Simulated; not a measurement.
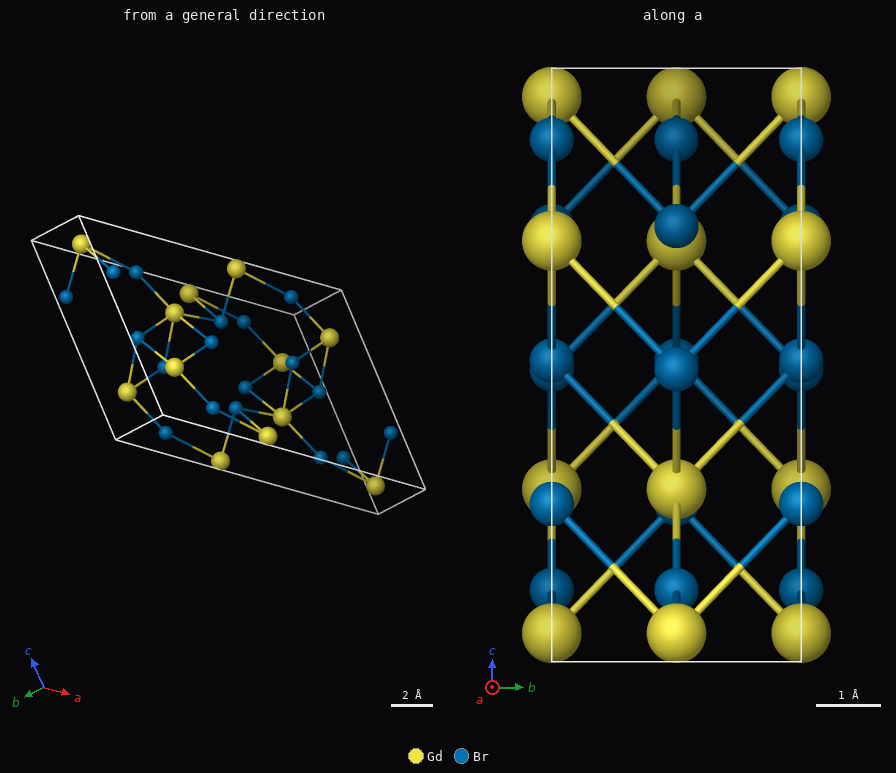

Ball-and-stick representation of a periodic structure, projected from a general direction and along the a axis. The frame is the conventional unit cell; atoms at its boundary are shown with their periodic copies.

> Formula?

Gd$_{2}$Br$_{3}$. The cell holds 8 Gd, 12 Br, counting shared atoms by their share.

> What are the crystal system and the lattice centring?

Base-centred monoclinic.

> Which of the 230 space groups is it?

C2/m (No. 12), with Gd on 4i, Gd on 4i, Br on 4i, Br on 4i and Br on 4i.

> How far does the bonding extend?

The bonds build a three-dimensional framework.

Its origin is a structure based on an entry of the Crystallography Open Database, with elements exchanged, so it need not be a known form of the compound. Earlier steps of the study, as a rule a relaxation of our own, may have changed the cell and positions, so they can lie some per cent off the listed ones. It was set up as input for a calculation with the program.

The PBEsol single point behind this (20 atoms in its input) was stopped at its time limit after 3 min of wall time on 8 threads of Arm Neoverse V2, with a peak memory of 6.8 GiB. The host was shared, and the program was a development build.
